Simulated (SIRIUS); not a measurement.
**NbC: 7 runs along one coordinate**

System: NbC (Fm-3m, 2 atoms in the cell).
Method: Kohn-Sham DFT of a periodic cell, PBEsol, dojo-sr-pbesol-0.4.1-standard, no spin polarisation (SIRIUS 7.10.0).

The 7 runs differ only in the geometry, by an even scaling of the cell at fixed fractional positions. The structure derives from an entry of the Crystallography Open Database.

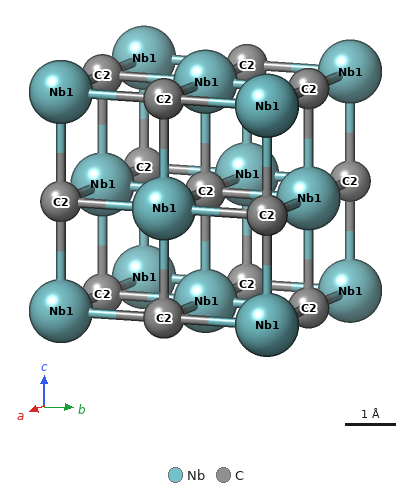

Figure 1. The structure of run 4 (ball-and-stick view of the cell 4 times as large as that of the calculation, set on its symmetry axes, seen slightly off an axis; atoms are numbered from 1 in the order of the input). An atom can appear more than once, as a periodic image.

### Input of run 4
```
{
  "control": {
    "processing_unit": "cpu",
    "verbosity": 2,
    "num_bands_to_print": 16,
    "print_forces": true,
    "print_stress": true
  },
  "parameters": {
    "electronic_structure_method": "pseudopotential",
    "xc_functionals": ["XC_GGA_X_PBE_SOL", "XC_GGA_C_PBE_SOL"],
    "gk_cutoff": 9.1,
    "pw_cutoff": 18.2,
    "ngridk": [10, 10, 10],
    "shiftk": [0, 0, 0],
    "smearing": "fermi_dirac",
    "smearing_width": 0.0018374661,
    "num_bands": 16,
    "num_mag_dims": 0,
    "num_dft_iter": 100,
    "energy_tol": 1e-08,
    "density_tol": 1e-06
  },
  "iterative_solver": {
    "type": "davidson",
    "min_tolerance": 1e-09,
    "tolerance_scale": [0.1, 0.25]
  },
  "mixer": {
    "type": "anderson",
    "beta": 0.7,
    "max_history": 8
  },
  "settings": {
    "tol_ne": 1e-10,
    "pseudo_grid_cutoff": 6.5
  },
  "unit_cell": {
    "lattice_vectors": [
      [0.0, 4.222687511783, 4.222687511783],
      [4.222687511783, 0.0, 4.222687511783],
      [4.222687511783, 4.222687511783, 0.0]
    ],
    "atom_coordinate_units": "lattice",
    "atom_types": ["Nb", "C"],
    "atom_files": {
      "C": "C.json",
      "Nb": "Nb.json"
    },
    "atoms": {
      "Nb": [
        [0.0, 0.0, 0.0]
      ],
      "C": [
        [0.5, 0.5, 0.5]
      ]
    }
  }
}
```

Command:
```bash
upf_to_json C.upf
upf_to_json Nb.upf
OMP_NUM_THREADS=1 sirius.scf --input=sirius.json --output=out.json --task=0
```

Lattice vectors (Å) and fractional positions of run 4:
```
   0.000000    2.234550    2.234550
   2.234550    0.000000    2.234550
   2.234550    2.234550    0.000000
Nb  0.000000  0.000000  0.000000
C   0.500000  0.500000  0.500000
```

Run 5 differs from it as follows:
```diff
-      [0.0, 4.222687511783, 4.222687511783],
-      [4.222687511783, 0.0, 4.222687511783],
-      [4.222687511783, 4.222687511783, 0.0]
+      [0.0, 4.250653144646, 4.250653144646],
+      [4.250653144646, 0.0, 4.250653144646],
+      [4.250653144646, 4.250653144646, 0.0]
```

### Results, with one run withheld

| run | volume per atom (Å³) | free energy per atom, from the lowest run given (meV) | pressure (GPa) |
| --- | --- | --- | --- |
| 1 | 10.488 | 27.84 | 17.70 |
| 2 | 10.711 | 8.68 | 9.77 |
| 3 | 10.934 | 0.00 | 2.64 |
| 4 | 11.158 | 0.76 | −3.78 |
| 5 | 11.381 | ? | ? |
| 6 | 11.604 | 26.90 | −14.76 |
| 7 | 11.827 | 50.66 | −19.43 |

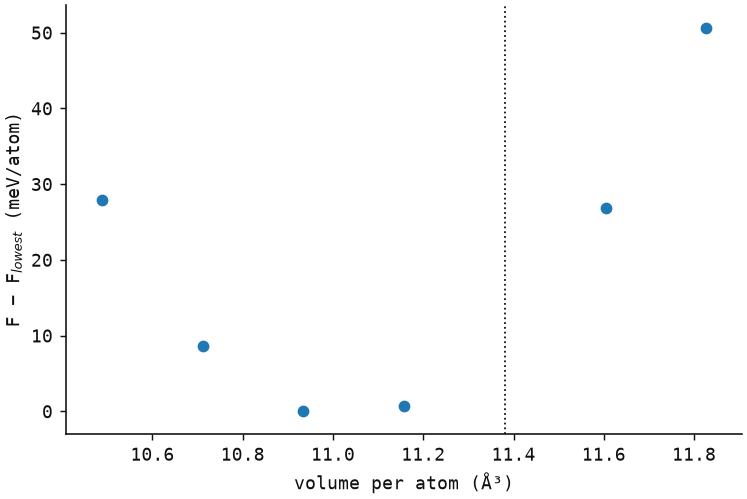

Figure 2. Free energy per atom of the runs given; the dotted line marks run 5.

Estimate the energy of run 5 from the others.

A cubic polynomial in V^(−2/3) (the Birch–Murnaghan form), fitted to the 6 runs given, misses them by under 0.01 meV per atom. With x = V^(−2/3) − 0.20092 Å⁻², it reads F = −0.24541 − 1142.7 x + 6.0738e+05 x² + 3.1477e+05 x³ (meV per atom). At run 5 it gives 10.01 meV per atom, and the run itself gives 10.01. The slope of the fit gives a pressure −dF/dV of −9.49 GPa there, and the run prints −9.56 GPa. The two needn't agree exactly: the fit is approximate, and the printed stress is taken on a finite basis. The fit has its minimum at 11.026 Å³ per atom, where V d²F/dV² gives 320 GPa: the bulk modulus at this level, since symmetry fixes the shape and the positions.

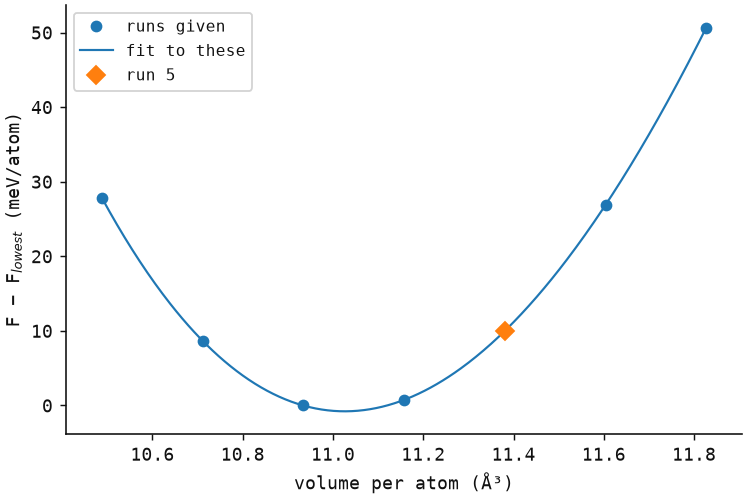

Figure 3. The fit and the withheld run.

### Some lines of the output (run 5)
```
[...]
[find] Free energy (E-TS)             :     -68.30269114 (Ha),    -136.60538229 (Ry)
[find] Efermi                         :       0.67544372
[find] Total energy                   :     -68.30258219 (Ha),    -136.60516438 (Ry)
[find] Free energy (E-TS)             :     -68.30269136 (Ha),    -136.60538271 (Ry)
[find] Efermi                         :       0.67553602
[find] Total energy                   :     -68.30258239 (Ha),    -136.60516478 (Ry)
[find] Free energy (E-TS)             :     -68.30269143 (Ha),    -136.60538286 (Ry)
[find] Efermi                         :       0.67558027
[find] Free energy (E-TS)             :     -68.30269143 (Ha),    -136.60538287 (Ry)
[find] Efermi                         :       0.67557856
[find] Total energy                   :     -68.30258239 (Ha),    -136.60516477 (Ry)
[find] Free energy (E-TS)             :     -68.30269144 (Ha),    -136.60538287 (Ry)
[find] Efermi                         :       0.67557790
[find] Efermi                         :       0.67557608
```

Timing: 7 timed runs behind this (PBEsol single point; inputs of 2 atoms) took 25 to 37 s of wall time each (median 33 s), on one thread of Arm Neoverse V2. The hosts were shared, so the times are rough.
